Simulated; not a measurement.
Read the following structure.

```cif
data_structure
_symmetry_space_group_name_H-M 'P 3 m 1'
_symmetry_Int_Tables_number 156
_cell_length_a 2.4650
_cell_length_b 2.4650
_cell_length_c 33.6269
_cell_angle_alpha 90.000
_cell_angle_beta 90.000
_cell_angle_gamma 120.000
_cell_volume 176.95
loop_
_atom_site_label
_atom_site_type_symbol
_atom_site_symmetry_multiplicity
_atom_site_Wyckoff_symbol
_atom_site_fract_x
_atom_site_fract_y
_atom_site_fract_z
_atom_site_occupancy
C1 C 1 a 0.00000 0.00000 0.23576 1
C2 C 1 c 0.66667 0.33333 0.23576 1
C3 C 1 a 0.00000 0.00000 0.33595 1
C4 C 1 b 0.33333 0.66667 0.33595 1
C5 C 1 a 0.00000 0.00000 0.43612 1
C6 C 1 c 0.66667 0.33333 0.43611 1
C7 C 1 a 0.00000 0.00000 0.53610 1
C8 C 1 b 0.33333 0.66667 0.53610 1
C9 C 1 a 0.00000 0.00000 0.63659 1
C10 C 1 c 0.66667 0.33333 0.63660 1
C11 C 1 b 0.33333 0.66667 0.73051 1
O1 O 1 b 0.33333 0.66667 0.76424 1
```

Question: What does this file describe?

Answer: Formula: C11O. The cell has 12 atoms, namely 11 C, 1 O. Every O atom has one C at 1.13 Å as neighbours. Coordination numbers (contacts within bonding distance): C 1 to 3 (mean 2.8).

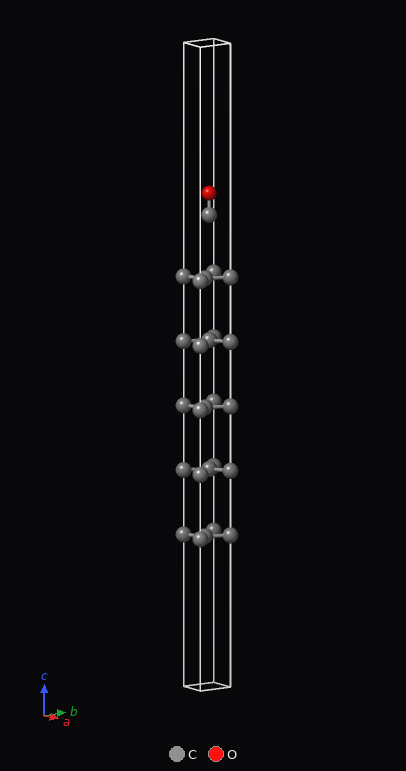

Ball-and-stick drawing of the structure, looking slightly off an axis. The lines enclose the simulation cell; boundary atoms appear with their images. Finite groups of bonded atoms are drawn whole.

The starting point was a structure as deposited in the Crystallography Open Database, from which, or from its relaxed cell, a slab was cut and an adsorbate added. The atoms were relaxed in a fixed cell with DFT PBE+D3(BJ), scalar-relativistic, plane waves, PAW, but for four held in place.

Cost: the PBE+D3(BJ) relaxation behind this (12 atoms in its input) took 4.4 min of wall time on one thread of AMD EPYC 7R43 (Zen 3), with a peak memory of 0.48 GiB. Command: `dft run input.yaml --threads 1 --pin off --max-ram 2560MiB --backend cpu --events-out ev --progress --plain --runs-dir out`. The host was shared, and the program was a development build.
